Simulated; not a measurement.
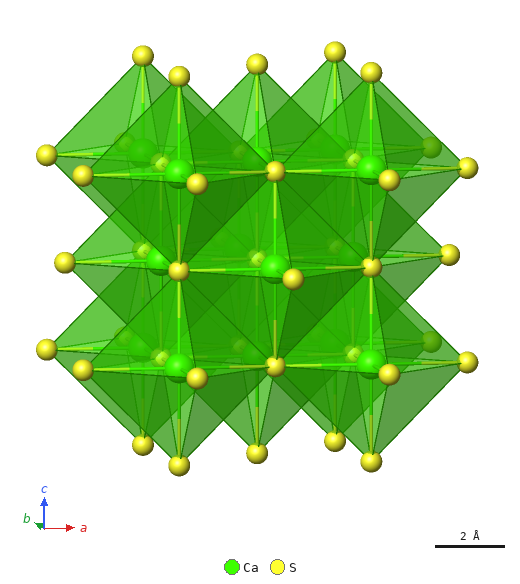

The starting point is a symmetric starting cell of CaS. A polyhedral model of the conventional cell (4 times the calculation's cell), seen slightly off an axis. Lengths and directions refer to the drawn axes.

The calculation used DFT PBE, scalar-relativistic, plane waves, PAW. Set-up: plane-wave cutoff 420 eV; k-point mesh 8 × 8 × 8; occupations gaussian; smearing width 0.02 eV; no spin polarisation.

Now this is done to it. All lengths are scaled by +3.6 % (volume +11.3 %), the atoms keeping their fractional coordinates. No relaxation follows. The starting cell wasn't computed here and needn't be at equilibrium, so the pressure needn't be due to the change alone.

The input:
```yaml
crystal:
  lattice:
    - [0.0, 2.9462009, 2.9462009]
    - [2.9462009, 0.0, 2.9462009]
    - [2.9462009, 2.9462009, 0.0]
  atoms:
    - { symbol: Ca, position: [0.0, 0.0, 0.0] }
    - { symbol: S, position: [0.5, 0.5, 0.5] }
basis:
  ecutwfc: 420
kpoints:
  mp_grid: { grid: [8, 8, 8] }
hamiltonian:
  xc: pbe
scf:
  occupations: { method: gaussian, width: 0.02 }
output:
  forces: true
  stress: true
  eigenvalues: true
```

Run as
```bash
dft run input.yaml --threads 1 --pin off --max-ram 1331MiB --backend cpu --events-out ev --progress --plain --runs-dir out
```

Question: What does the calculation give for the changed structure?

Answer: The pressure is −4.4 GPa (not all of it need come from the change, since the unchanged cell can be under pressure at this level too). All forces vanish by symmetry. Some distances before and after: Ca–S 2.843 → 2.946 Å. The space group stays Fm-3m (No. 225).

Drawn alike, the variant:

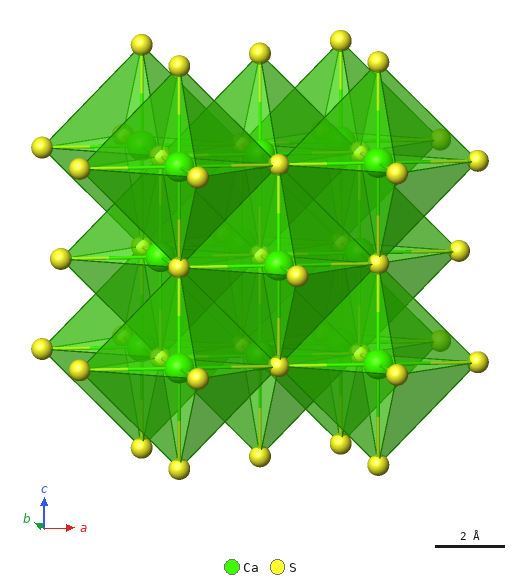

Cost: the PBE single point behind this (2 atoms in its input) took 2.4 s of wall time on one thread (processor not recorded). The program was a development build.
